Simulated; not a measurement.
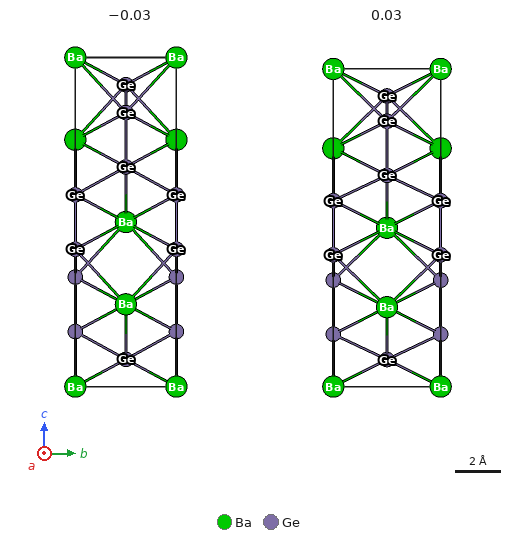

Crystalline BaGe₂ (set up in I4_1/amd), under biaxial strain in the a–b plane (c and atoms relaxed), with energies (extrapolated to zero smearing) counted from the relaxed crystal, which is the row at zero. The picture shows the first and the last member. A ball-and-stick model of the cell of the calculation, seen along the a axis.

Computed with an electronic-structure code: DFT PBEsol, scalar-relativistic, plane waves, PAW. Settings: plane-wave cutoff 420 eV; k-point mesh 8 × 8 × 4; occupations gaussian; smearing width 0.1 eV; no spin polarisation; force threshold 0.008 eV/Å.

```tsv
strain	energy (meV/atom)	a (Å)	c (Å)
−0.03	13.32	4.576	14.898
−0.02	5.86	4.624	14.791
−0.01	1.47	4.671	14.693
0.0	0.00	4.718	14.610
0.01	?	?	?
0.02	5.15	4.812	14.451
0.03	11.67	4.860	14.381
```

Fill in the missing row.

A parabola through three neighbouring rows (0.0, 0.02, 0.03) gives, with Lagrange weights, (0.3333)(0.00) + (1.0000)(5.15) + (−0.3333)(11.67) = 1.26 meV/atom. The calculation gives 1.26 meV/atom (a = 4.765 Å, c = 14.526 Å). The estimate is right to the digits shown. From the first member to the last: Ba–Ge 3.463 → 3.648 Å, Ge–Ge 2.612 → 2.687 Å, Ge–Ge 2.465 → 2.448 Å.

The whole series:

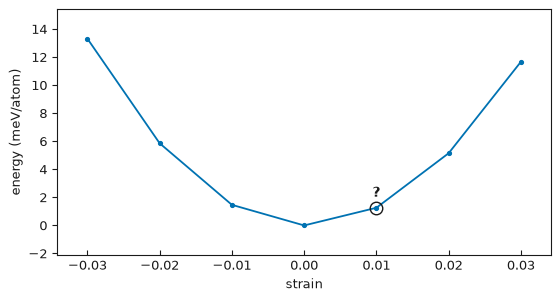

Whether another phase lies lower wasn't checked.

Wall-clock times with 12 atoms in the input, where recorded: PBEsol single point, 92 s on one thread of Arm Neoverse V2; PBEsol cell relaxation (6 runs), 92 s to 1.7 min each on one thread of AMD EPYC 9R45 (Zen 5). Launch command: `dft run input.yaml --threads 1 --pin off --max-ram 2560MiB --backend cpu --events-out ev --progress --plain --runs-dir out`. Each time covers all that its run computed. The hosts were shared, and the program was a development build.
